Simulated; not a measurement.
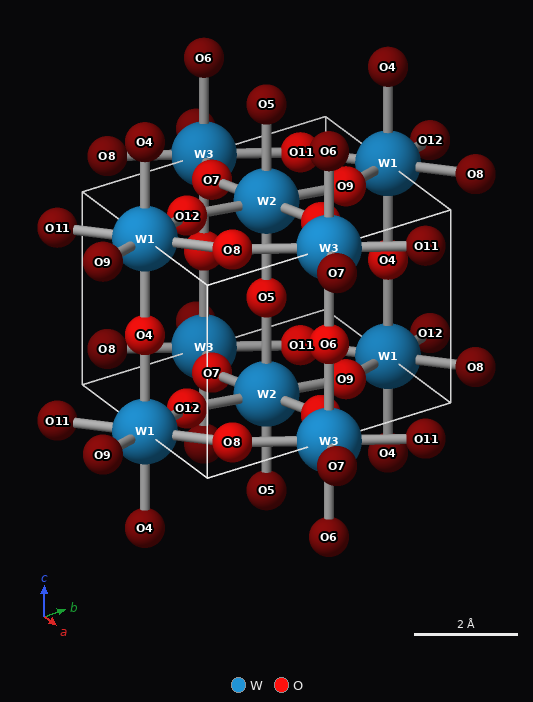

*The structure as given in the input (ball-and-stick view of the cell of the calculation, seen slightly off an axis; neighbours outside the cell are drawn fainter; atoms are numbered from 1 in the order of the input).*

Geometry relaxation of WO3 (part 1 of 3)

The run: geometry relaxation of WO3 (P6/mmm, 12 atoms in the cell). Method and program: DFT, PBE, plane waves, PAW, no spin polarisation.

The structure derives from an entry of the Crystallography Open Database. Figures and captions count atoms from 1; the log counts them from 0 in places.

## Log
```
Engine: dft, aarch64-unknown-linux-gnu
Pseudopotentials: kind: paw
Pseudopotential: W, paw, valence charge 14, recommended cutoff 420 eV (normal), W.paw
Pseudopotential: O, paw, valence charge 6, recommended cutoff 420 eV (normal), O.paw
Functional definition: PBE
  parameter kappa = 0.804
  parameter beta = 0.06672455060314922
  exchange = pbe_x(kappa = kappa, mu = beta*pi^2/3)
  correlation = pbe_c(beta = beta)
Crystal: 12 atoms, lattice volume = 179.842 Å³
Basis set: ecut = 420 eV, 3493 PW (Γ), exchange–correlation on 100×100×54 points (8 copies of the dense FFT grid, shifted against one another)
Bands: 60, of which v1, the nominal top of the filled ones, is band 48 counted from 1 (47 counted from 0)
Symmetry: 24 space group operations
Space group: P6/mmm (ITA 191), of the structure as read, at distance tolerance 5.6e-5 Å
k-points: 28 of 216
Non-local potential: W, projectors of the file, l = 0: 3, l = 1: 2, l = 2: 2, l = 3: 1
Non-local potential: O, projectors of the file, l = 0: 2, l = 1: 2, l = 2: 1
PAW form: soft (Blöchl's): semilocal exchange-correlation on the pseudo side does not see the compensation charge
PAW one-centre angular grid: W, 590 points (default); XC on 64 Gauss nodes
PAW one-centre angular grid: O, 110 points (default); XC on 64 Gauss nodes
Initial density: superposition of atomic densities (neutral atoms: chi_scale 0, normalization atom), corrected by the library's trained network
Initial wavefunctions: pseudopotential atomic-orbital guess
Functional: x = pbe(κ = 0.804, μ = 0.2195149727645171), c = pbe(β = 0.06672455060314922)
SCF iter   1: F=—  HF=-36264.474547 eV  |F-HF|=—  |Δ(HF+E_count)|=         —  Δρ=3.08e-3  dr2=8.46e-3  ethr=1.77e-3  ⟨swp⟩=6.1  Hψ=6382  notcnv=0  defer=31
preconditioner: auto → Resta (q_TF=auto, 2.457 Å⁻¹)  ε∞=5.4  [insulator: Δε(μ)=0.613 eV  Ē_g=11.231 eV  σ=0.020 eV  W_gap=1.00  n_scr=44 (ndim 8)  ℏωp=23.5 eV  f_vac=0.258  D(μ)=0.00/eV (n_scr^D=0)  ε∞_Penn≈5.4  vacuum switching on, ρ_ref=9.1e-3 e/Å³]
SCF iter   2: F=—  HF=-36264.474497 eV  |F-HF|=—  |Δ(HF+E_count)|=   4.97e-5  Δρ=1.62e-3  dr2=1.73e-3  ethr=8.81e-6  ⟨swp⟩=2.0  Hψ=3323  notcnv=0  defer=84
SCF iter   3: F=—  HF=-36264.474835 eV  |F-HF|=—  |Δ(HF+E_count)|=   3.38e-4  Δρ=8.21e-4  dr2=4.18e-4  ethr=1.80e-6  ⟨swp⟩=2.1  Hψ=2470  notcnv=0  defer=84
SCF iter   4: F=—  HF=-36264.475036 eV  |F-HF|=—  |Δ(HF+E_count)|=   2.02e-4  Δρ=3.42e-4  dr2=7.72e-5  ethr=4.35e-7  ⟨swp⟩=2.0  Hψ=1887  notcnv=0  defer=84
SCF iter   5: F=—  HF=-36264.474179 eV  |F-HF|=—  |Δ(HF+E_count)|=   8.57e-4  Δρ=8.99e-5  dr2=8.85e-6  ethr=8.04e-8  ⟨swp⟩=2.4  Hψ=2567  notcnv=0  defer=84
SCF iter   6: F=—  HF=-36264.474186 eV  |F-HF|=—  |Δ(HF+E_count)|=   6.30e-6  Δρ=4.56e-5  dr2=3.15e-6  ethr=9.21e-9  ⟨swp⟩=2.0  Hψ=2599  notcnv=0  defer=84
SCF iter   7: F=—  HF=-36264.474185 eV  |F-HF|=—  |Δ(HF+E_count)|=   2.56e-7  Δρ=9.17e-6  dr2=1.12e-7  ethr=3.29e-9  ⟨swp⟩=2.0  Hψ=2246  notcnv=0  defer=84
SCF iter   8: F=-36264.474185 eV  HF=-36264.474185 eV  |F-HF|=1.83e-9  |Δ(HF+E_count)|=   5.74e-8  Δρ=2.73e-6  dr2=1.13e-8  ethr=1.04e-10  ⟨swp⟩=9.6  Hψ=11145  notcnv=0
SCF 1 converged in 8 iterations: F = -36264.474185 eV  dr2 = 1.13e-8
  greatest PAW one-centre occupation: 1.000 electrons in one spin orbital (limit 2), on the W atom at site 2 (counted from 0), in its partial waves of l = 0
relax step   1: F+E_penalty+E_count = -36264.47418547 eV  Δ(F+E_penalty+E_count) = +0.000e0 eV  max|allowed force component| = 7.802e-2 eV/Å  Δτ_max = 0.0000 Å  P = +3.268 GPa  Ω = 179.842 Å³  (8 SCF iters, dr2 threshold 1.00e-7 eV, accepted)
Crystal: 12 atoms, lattice volume = 183.768 Å³
Basis set: ecut = 420 eV, 3589 PW (Γ), exchange–correlation on 100×100×54 points (8 copies of the dense FFT grid, shifted against one another)
Initial density: handed on by an earlier stage of this run
Initial wavefunctions: those handed on with the density
iter 1 solved again at ethr=8.36e-5 eV; its pass at ethr=3.10e-3 eV (dr2=8.02e-2 eV) is discarded
SCF iter   1: F=—  HF=-36264.760625 eV  |F-HF|=—  |Δ(HF+E_count)|=         —  Δρ=8.07e-3  dr2=8.07e-2  ethr=8.36e-5  ⟨swp⟩=3.8  Hψ=7888  notcnv=0
preconditioner: auto → Resta (q_TF=auto, 2.448 Å⁻¹)  ε∞=5.4  [insulator: Δε(μ)=0.636 eV  Ē_g=11.098 eV  σ=0.020 eV  W_gap=1.00  n_scr=44 (ndim 8)  ℏωp=23.2 eV  f_vac=0.267  D(μ)=0.00/eV (n_scr^D=0)  ε∞_Penn≈5.4  vacuum switching on, ρ_ref=8.9e-3 e/Å³]
SCF iter   2: F=—  HF=-36264.746456 eV  |F-HF|=—  |Δ(HF+E_count)|=   1.42e-2  Δρ=3.74e-3  dr2=2.07e-2  ethr=8.36e-5  ⟨swp⟩=2.2  Hψ=2926  notcnv=0
SCF iter   3: F=—  HF=-36264.743009 eV  |F-HF|=—  |Δ(HF+E_count)|=   3.45e-3  Δρ=1.94e-3  dr2=5.04e-3  ethr=2.15e-5  ⟨swp⟩=2.1  Hψ=2750  notcnv=0
SCF iter   4: F=—  HF=-36264.742307 eV  |F-HF|=—  |Δ(HF+E_count)|=   7.02e-4  Δρ=8.64e-4  dr2=1.13e-3  ethr=5.25e-6  ⟨swp⟩=1.6  Hψ=1696  notcnv=0
SCF iter   5: F=—  HF=-36264.741184 eV  |F-HF|=—  |Δ(HF+E_count)|=   1.12e-3  Δρ=2.21e-4  dr2=7.30e-5  ethr=1.17e-6  ⟨swp⟩=2.1  Hψ=2410  notcnv=0
SCF iter   6: F=—  HF=-36264.741177 eV  |F-HF|=—  |Δ(HF+E_count)|=   6.56e-6  Δρ=7.36e-5  dr2=1.19e-5  ethr=7.60e-8  ⟨swp⟩=2.0  Hψ=2645  notcnv=0
SCF iter   7: F=-36264.741175 eV  HF=-36264.741175 eV  |F-HF|=2.26e-7  |Δ(HF+E_count)|=   1.95e-6  Δρ=1.58e-5  dr2=7.05e-7  ethr=1.25e-9  ⟨swp⟩=9.1  Hψ=13197  notcnv=0
SCF 2 converged in 7 iterations: F = -36264.741175 eV  dr2 = 7.05e-7
relax step   2: F+E_penalty+E_count = -36264.74117523 eV  Δ(F+E_penalty+E_count) = -2.670e-1 eV  max|allowed force component| = 7.948e-2 eV/Å  Δτ_max = 0.0369 Å  P = -0.220 GPa  Ω = 183.768 Å³  energy of the carried Pulay correction = -1.451e-2 eV  (7 SCF iters, dr2 threshold 1.20e-6 eV, accepted)
Crystal: 12 atoms, lattice volume = 183.266 Å³
iter 1 solved again at ethr=1.19e-6 eV; its pass at ethr=3.10e-3 eV (dr2=1.14e-3 eV) is discarded
SCF iter   1: F=—  HF=-36264.747336 eV  |F-HF|=—  |Δ(HF+E_count)|=         —  Δρ=8.62e-4  dr2=1.16e-3  ethr=1.19e-6  ⟨swp⟩=3.2  Hψ=6771  notcnv=0
preconditioner: auto → Resta (q_TF=auto, 2.450 Å⁻¹)  ε∞=5.4  [insulator: Δε(μ)=0.664 eV  Ē_g=11.134 eV  σ=0.020 eV  W_gap=1.00  n_scr=44 (ndim 8)  ℏωp=23.3 eV  f_vac=0.264  D(μ)=0.00/eV (n_scr^D=0)  ε∞_Penn≈5.4  vacuum switching on, ρ_ref=9.0e-3 e/Å³]
SCF iter   2: F=—  HF=-36264.746065 eV  |F-HF|=—  |Δ(HF+E_count)|=   1.27e-3  Δρ=4.01e-4  dr2=2.75e-4  ethr=1.19e-6  ⟨swp⟩=2.1  Hψ=2611  notcnv=0  defer=1
SCF iter   3: F=—  HF=-36264.746009 eV  |F-HF|=—  |Δ(HF+E_count)|=   5.61e-5  Δρ=1.97e-4  dr2=7.52e-5  ethr=2.86e-7  ⟨swp⟩=2.5  Hψ=2561  notcnv=0
SCF iter   4: F=—  HF=-36264.745991 eV  |F-HF|=—  |Δ(HF+E_count)|=   1.83e-5  Δρ=4.07e-5  dr2=2.80e-6  ethr=7.83e-8  ⟨swp⟩=2.1  Hψ=2537  notcnv=0
SCF iter   5: F=-36264.745991 eV  HF=-36264.745991 eV  |F-HF|=1.51e-7  |Δ(HF+E_count)|=   7.19e-7  Δρ=1.38e-5  dr2=3.95e-7  ethr=1.25e-9  ⟨swp⟩=11.0  Hψ=12688  notcnv=0
SCF 3 converged in 5 iterations: F = -36264.745991 eV  dr2 = 3.95e-7
relax step   3: F+E_penalty+E_count = -36264.74599126 eV  Δ(F+E_penalty+E_count) = -4.816e-3 eV  max|allowed force component| = 1.998e-4 eV/Å  Δτ_max = 0.0064 Å  P = +0.063 GPa  Ω = 183.266 Å³  energy of the carried Pulay correction = -1.267e-2 eV  (5 SCF iters, dr2 threshold 1.20e-6 eV, accepted)
Crystal: 12 atoms, lattice volume = 183.325 Å³
iter 1 solved again at ethr=9.07e-9 eV; its pass at ethr=3.10e-3 eV (dr2=8.70e-6 eV) is discarded
SCF iter   1: F=—  HF=-36264.746813 eV  |F-HF|=—  |Δ(HF+E_count)|=         —  Δρ=7.44e-5  dr2=7.57e-6  ethr=9.07e-9  ⟨swp⟩=2.0  Hψ=6025  notcnv=0
preconditioner: auto → Resta (q_TF=auto, 2.449 Å⁻¹)  ε∞=5.4  [insulator: Δε(μ)=0.657 eV  Ē_g=11.128 eV  σ=0.020 eV  W_gap=1.00  n_scr=44 (ndim 8)  ℏωp=23.3 eV  f_vac=0.264  D(μ)=0.00/eV (n_scr^D=0)  ε∞_Penn≈5.4  vacuum switching on, ρ_ref=9.0e-3 e/Å³]
SCF iter   2: F=—  HF=-36264.745793 eV  |F-HF|=—  |Δ(HF+E_count)|=   1.02e-3  Δρ=3.12e-5  dr2=1.37e-6  ethr=7.88e-9  ⟨swp⟩=2.0  Hψ=2867  notcnv=0
SCF iter   3: F=—  HF=-36264.745793 eV  |F-HF|=—  |Δ(HF+E_count)|=   2.39e-7  Δρ=1.63e-5  dr2=3.65e-7  ethr=1.43e-9  ⟨swp⟩=2.3  Hψ=2114  notcnv=0
SCF iter   4: F=—  HF=-36264.745793 eV  |F-HF|=—  |Δ(HF+E_count)|=   6.17e-8  Δρ=6.76e-6  dr2=8.87e-8  ethr=3.80e-10  ⟨swp⟩=2.5  Hψ=2636  notcnv=0
SCF iter   5: F=-36264.745793 eV  HF=-36264.745793 eV  |F-HF|=1.23e-8  |Δ(HF+E_count)|=   1.65e-8  Δρ=2.96e-6  dr2=1.97e-8  ethr=4.14e-11  ⟨swp⟩=8.9  Hψ=10705  notcnv=0
SCF 4 converged in 5 iterations: F = -36264.745793 eV  dr2 = 1.97e-8
relax step   4: F+E_penalty+E_count = -36264.74579285 eV  Δ(F+E_penalty+E_count) = +1.984e-4 eV  max|allowed force component| = 4.043e-4 eV/Å  Δτ_max = 0.0001 Å  P = -0.002 GPa  Ω = 183.325 Å³  energy of the carried Pulay correction = -1.289e-2 eV  (5 SCF iters, dr2 threshold 3.97e-8 eV, accepted)
Initial wavefunctions: pseudopotential atomic-orbital guess (no wavefunctions were taken with the density)
iter 1 solved again at ethr=1.10e-7 eV; its pass at ethr=3.10e-3 eV (dr2=1.06e-4 eV) is discarded
SCF iter   1: F=—  HF=-36264.764604 eV  |F-HF|=—  |Δ(HF+E_count)|=         —  Δρ=3.30e-4  dr2=2.38e-5  ethr=1.10e-7  ⟨swp⟩=4.2  Hψ=12095  notcnv=0
preconditioner: auto → Resta (q_TF=auto, 2.449 Å⁻¹)  ε∞=5.4  [insulator: Δε(μ)=0.659 eV  Ē_g=11.126 eV  σ=0.020 eV  W_gap=1.00  n_scr=44 (ndim 8)  ℏωp=23.3 eV  f_vac=0.264  D(μ)=0.00/eV (n_scr^D=0)  ε∞_Penn≈5.4  vacuum switching on, ρ_ref=9.0e-3 e/Å³]
SCF iter   2: F=—  HF=-36264.764528 eV  |F-HF|=—  |Δ(HF+E_count)|=   7.51e-5  Δρ=1.66e-4  dr2=8.32e-6  ethr=2.48e-8  ⟨swp⟩=2.2  Hψ=3133  notcnv=0
SCF iter   3: F=—  HF=-36264.764732 eV  |F-HF|=—  |Δ(HF+E_count)|=   2.03e-4  Δρ=7.20e-5  dr2=1.59e-6  ethr=8.67e-9  ⟨swp⟩=2.5  Hψ=2691  notcnv=0
SCF iter   4: F=—  HF=-36264.764758 eV  |F-HF|=—  |Δ(HF+E_count)|=   2.65e-5  Δρ=5.61e-6  dr2=3.51e-8  ethr=1.66e-9  ⟨swp⟩=2.9  Hψ=3138  notcnv=0
SCF iter   5: F=—  HF=-36264.764758 eV  |F-HF|=—  |Δ(HF+E_count)|=   1.25e-8  Δρ=1.02e-6  dr2=2.01e-9  ethr=3.65e-11  ⟨swp⟩=2.7  Hψ=3336  notcnv=0
SCF iter   6: F=—  HF=-36264.764758 eV  |F-HF|=—  |Δ(HF+E_count)|=  6.98e-10  Δρ=7.30e-7  dr2=8.15e-10  ethr=2.09e-12  ⟨swp⟩=2.0  Hψ=2450  notcnv=0
SCF iter   7: F=—  HF=-36264.764758 eV  |F-HF|=—  |Δ(HF+E_count)|=  2.91e-11  Δρ=3.87e-7  dr2=2.80e-10  ethr=1.00e-12  ⟨swp⟩=2.0  Hψ=2594  notcnv=0
SCF iter   8: F=-36264.764758 eV  HF=-36264.764758 eV  |F-HF|=7.28e-12  |Δ(HF+E_count)|=  3.64e-11  Δρ=1.11e-7  dr2=2.86e-11  ethr=1.00e-12  ⟨swp⟩=7.2  Hψ=8158  notcnv=0
SCF 5 converged in 8 iterations: F = -36264.764758 eV  dr2 = 2.86e-11
relax step   5: F+E_penalty+E_count = -36264.76475802 eV  Δ(F+E_penalty+E_count) = -1.897e-2 eV  max|allowed force component| = 5.410e-4 eV/Å  Δτ_max = 0.0000 Å  P = +0.168 GPa  Ω = 183.325 Å³  stress off target by 2.78e-1 GPa  SCF on the basis re-selected at this cell (its energy is not comparable with the rows above)  (8 SCF iters)
basis re-selected at this cell: Δ(F+E_penalty+E_count) = -1.897e-2 eV, ΔP = +0.170 GPa vs the last step (what re-selecting the basis moved, of the pressure what is left beyond the Pulay correction that the steps carried, after the strain that the cell walked since its last selection, with what the two solves' SCF thresholds leave and, on support functions, any second-order correction that the steps lacked; it is no measure of the basis error at this ecutwfc). This SCF's stress stands 2.78e-1 GPa from its target on what of the cell is left free (relax.cell.stress_tol is 5.00e-2 GPa) and its largest allowed force component is 5.41e-4 eV/Å (relax.f_tol is 5.00e-3 eV/Å): not within both, so this SCF does not close the relaxation
Crystal: 12 atoms, lattice volume = 183.508 Å³
iter 1 solved again at ethr=1.08e-7 eV; its pass at ethr=3.10e-3 eV (dr2=1.04e-4 eV) is discarded
SCF iter   1: F=—  HF=-36264.765320 eV  |F-HF|=—  |Δ(HF+E_count)|=         —  Δρ=2.43e-4  dr2=8.67e-5  ethr=1.08e-7  ⟨swp⟩=2.0  Hψ=6235  notcnv=0
preconditioner: auto → Resta (q_TF=auto, 2.449 Å⁻¹)  ε∞=5.4  [insulator: Δε(μ)=0.656 eV  Ē_g=11.120 eV  σ=0.020 eV  W_gap=1.00  n_scr=44 (ndim 8)  ℏωp=23.3 eV  f_vac=0.265  D(μ)=0.00/eV (n_scr^D=0)  ε∞_Penn≈5.4  vacuum switching on, ρ_ref=9.0e-3 e/Å³]
SCF iter   2: F=—  HF=-36264.764288 eV  |F-HF|=—  |Δ(HF+E_count)|=   1.03e-3  Δρ=1.08e-4  dr2=1.99e-5  ethr=9.03e-8  ⟨swp⟩=2.0  Hψ=2681  notcnv=0
SCF iter   3: F=—  HF=-36264.764284 eV  |F-HF|=—  |Δ(HF+E_count)|=   3.46e-6  Δρ=5.23e-5  dr2=4.55e-6  ethr=2.07e-8  ⟨swp⟩=2.3  Hψ=2246  notcnv=0
SCF iter   4: F=—  HF=-36264.764283 eV  |F-HF|=—  |Δ(HF+E_count)|=   9.78e-7  Δρ=1.54e-5  dr2=5.60e-7  ethr=4.74e-9  ⟨swp⟩=2.1  Hψ=2298  notcnv=0
SCF iter   5: F=-36264.764283 eV  HF=-36264.764283 eV  |F-HF|=1.05e-7  |Δ(HF+E_count)|=   7.25e-8  Δρ=9.18e-6  dr2=1.43e-7  ethr=2.01e-10  ⟨swp⟩=10.1  Hψ=11735  notcnv=0
SCF 6 converged in 5 iterations: F = -36264.764283 eV  dr2 = 1.43e-7
relax step   6: F+E_penalty+E_count = -36264.76428321 eV  Δ(F+E_penalty+E_count) = +4.748e-4 eV  max|allowed force component| = 8.612e-4 eV/Å  Δτ_max = 0.0012 Å  P = +0.013 GPa  Ω = 183.508 Å³  energy of the carried Pulay correction = -6.742e-4 eV  (5 SCF iters, dr2 threshold 1.93e-7 eV, accepted)
iter 1 solved again at ethr=6.94e-8 eV; its pass at ethr=3.10e-3 eV (dr2=6.66e-5 eV) is discarded
```

Timing: the PBE relaxation behind this (12 atoms in its input) took 65 s of wall time on 4 threads of Arm Neoverse N1, with a peak memory of 0.69 GiB. Launch command: `dft run input.yaml --threads 4 --pin off --max-ram 7372MiB --backend cpu --events-out ev --progress --plain --runs-dir out`. The host was shared with other jobs. The program was a development build.
